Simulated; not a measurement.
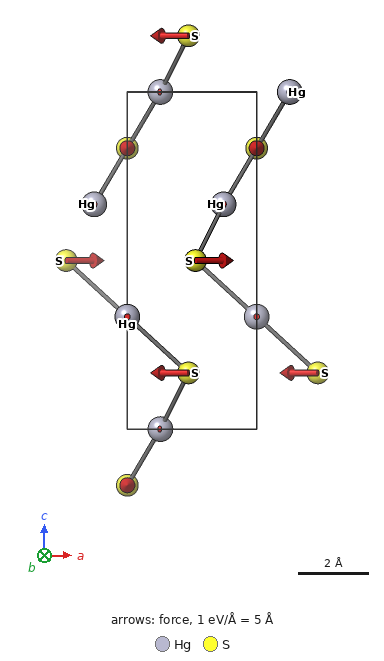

Starting geometry of solid HgS (set up in P3_221) with the computed forces as red arrows. A ball-and-stick model of the cell of the calculation, seen along the b axis.

Case: volume × 1.03, shape and atoms relaxed.

Computed with DFT r2SCAN, scalar-relativistic, plane waves, PAW. (plane-wave cutoff 500 eV; k-point mesh 12 × 12 × 4; occupations gaussian; smearing width 0.02 eV; no spin polarisation; cell relaxed at fixed volume; force threshold 0.01 eV/Å; at most 30 steps)

**Is this structure relaxed? If not, where do the atoms go?**

It isn't relaxed: the largest force vector, on S atoms, is 0.26 eV/Å. The final displacements follow the starting forces only in part (cosine between the two patterns 0.72). The largest moves relative to the cell, 0.046 Å, are those of Hg atoms. Largest moves by element: Hg 0.046 Å, S 0.040 Å. The drawn cell changes at constant volume: a = b 4.307 → 4.320 Å (+0.3 %), c 9.724 → 9.665 Å (−0.6 %). Among the contacts that change: Hg–S 2.397 → 2.368 Å. The space group stays P3_221 (No. 154). After 2 accepted moves (3 points after the start) the energy has fallen by 18.5 meV per cell of the calculation. Largest force component: 0.26 eV/Å at the start, 0.0089 eV/Å at the end. The pressure goes from −1.66 to −0.37 GPa. At 1 point the geometry stayed and the basis and grid were re-selected for the new cell (energy shift of less than 0.05 meV per cell of the calculation at most each time). Cost: 3.1 min on 1 thread of Intel(R) Xeon(R) Platinum 8488C (Sapphire Rapids) (shared host), peak memory 0.96 GiB.
